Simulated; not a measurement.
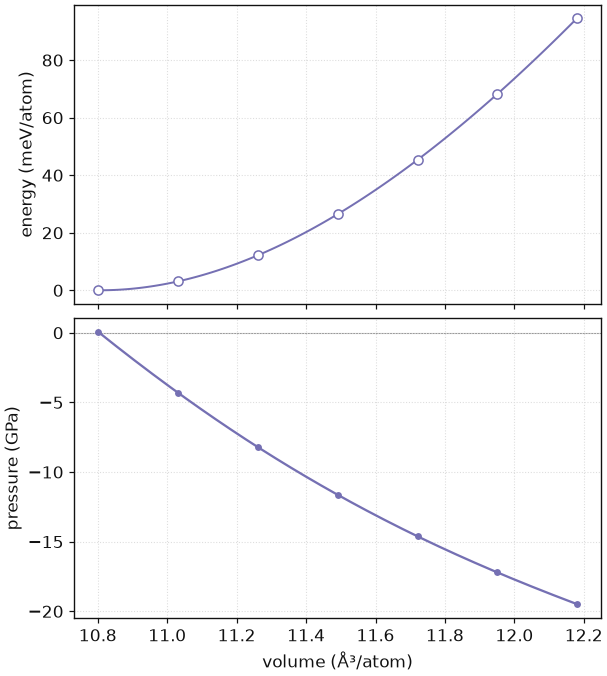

Plotted: energy and pressure against volume for FeNi, space group P4/mmm (No. 123).

Cell as given: a = 2.533 Å, b = 2.533 Å, c = 3.582 Å, α = 90.00°, β = 90.00°, γ = 90.00°; 2 atoms.

Computed with an electronic-structure code: all-electron LAPW DFT, collinear spins; energies at scaled volumes of the given cell, shape and fractions fixed, counted from the fit's minimum, third-order Birch-Murnaghan fit. Level: PBEsol, collinear spin.

- k mesh: 10×10×8
- occupations: Fermi–Dirac
- smearing width: 0.05 eV
- potentials: all electron LAPW, scalar relativistic
- program settings: basis error eV/atom 0.0005

> What equilibrium volume and bulk modulus follow from the curve?

A third-order Birch–Murnaghan fit gives V0 = 10.81 Å³/atom, B0 = 222 GPa and B′ = 5.2.

> How does the pressure vary with volume?

It falls from 0.05 GPa at volume 10.80 Å³/atom to −19.49 GPa at 12.18 Å³/atom.

Note: the fit and the printed pressures don't fully agree, or the minimum lies near the end of the range; shape and atomic fractions are frozen while scaling, which makes layered, chain and framework solids too stiff.

Cost: the PBEsol equation of state behind this (2 atoms in its input) took 4.6 min (wall time) on 2 threads of Arm Neoverse V1. The host was shared, and the program was a development build.
